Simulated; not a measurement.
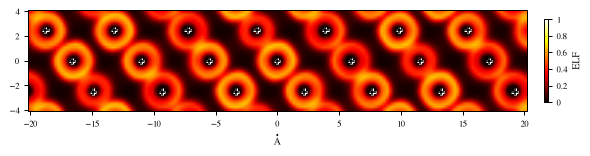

The ELF on a plane through atoms (crosses mark nuclei in the plane).

These are results of Kohn-Sham DFT of a periodic cell, r2SCAN, built-in PAW, not measurements.

Candidates:
A. GeSb2Te4, a = 4.32 Å, b = 4.32 Å, c = 39.68 Å, α = 90.00°, β = 90.00°, γ = 120.00°. Space group R-3m; a structure from a database of computed crystals, not necessarily the ambient phase.
B. SbAs, a = 4.01 Å, b = 4.01 Å, c = 11.00 Å, α = 90.00°, β = 90.00°, γ = 120.00°. Space group R3m; a structure from a database of computed crystals, not necessarily the ambient phase; computed pressure about 3 GPa in this cell.

Which system is this?

Answer. Candidate A: GeSb2Te4 on the (110) plane of the conventional cell, which holds Te, Sb and Ge. Ge–Te (3.01 Å): the ELF peaks at about 0.65 in the valence shell of Te, 1.3 Å from its nucleus, and is about 0.60 at the midpoint. Sb–Te (3.04 Å): the ELF peaks at about 0.65 between the atoms.

Wall-clock times: r2SCAN single point (2 atoms), 18 s on 2 threads; r2SCAN band structure (7 atoms), 1.7 min on 4 threads. They ran on Intel Xeon at 2.5 GHz (Skylake/Cascade Lake). The times give a sense of scale, and aren't a controlled comparison. The hosts were shared, so the times are rough. The program was a development build.
